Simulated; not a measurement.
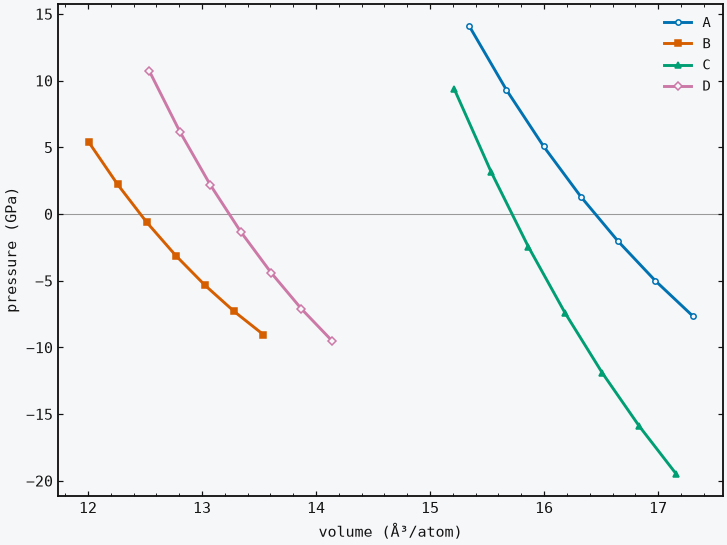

The picture above shows the pressure against volume, with one curve for each compound, for CuPd, InRh, TaRu and ZnCu (all in space group Pm-3m (No. 221)). The labels are replaced by letters.

Computed with an electronic-structure code: plane-wave DFT, no spin polarisation; energies at scaled volumes of the given cell, shape and fractions fixed, counted from the fit's minimum, third-order Birch-Murnaghan fit. Level: r2SCAN.

| setting | value |
| --- | --- |
| occupations | Fermi–Dirac |
| smearing width | 0.05 eV |
| potentials | built-in PAW |
| wave cutoff | 500 eV |
| density cutoff | 2000 eV |

Question: Which letter stands for which compound?

Answer: A: InRh; B: ZnCu; C: TaRu; D: CuPd.

Time and hardware: 4 timed runs behind this (r2SCAN equation of state) needed 16 to 24 s of wall time each, on 2 threads of various AMD EPYC and Arm Neoverse processors. Shared hosts; development build.
